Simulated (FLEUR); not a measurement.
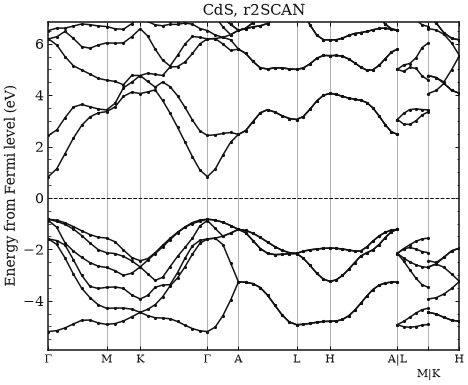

Band structure of wurtzite CdS, space group P6_3mc, 4 atoms in the cell (a = 4.150 Å, c = 6.737 Å (hexagonal axes)). Level of theory: r2SCAN, all-electron, no spin polarisation, no spin-orbit coupling, 7×7×4 k mesh, Fermi-Dirac smearing of 0.05 eV; code FLEUR MaX-R8.1 (later development tree). Energies are counted from the Fermi level.

The material is gapped. The gap along this path is 1.66 eV and direct: both edges lie at Γ. Two bands meet at the valence-band top at Γ: it is doubly degenerate (spin aside). The next level lies only 0.05 eV lower. The top valence band spans 1.7 eV and the lowest conduction band 3.6 eV. The direct gaps are 6.50 eV at K, 4.92 eV at M and 5.21 eV at L.

The meta-GGA is that of a development version, with a GGA for the radial functions and cores and without core tails. LDA, GGA and most meta-GGA functionals understate gaps.

The r2SCAN band structure behind this (4 atoms in its input) took 11 min on 4 MPI ranks of Arm Neoverse V2. The command was `inpgen -f crystal.txt -profile fastHighL; mpirun -n 4 fleur_MPI -pe_per_kpt 1; mpirun -n 4 fleur_MPI -pe_per_kpt 1 (bands)`. The host was shared, so the time is rough.
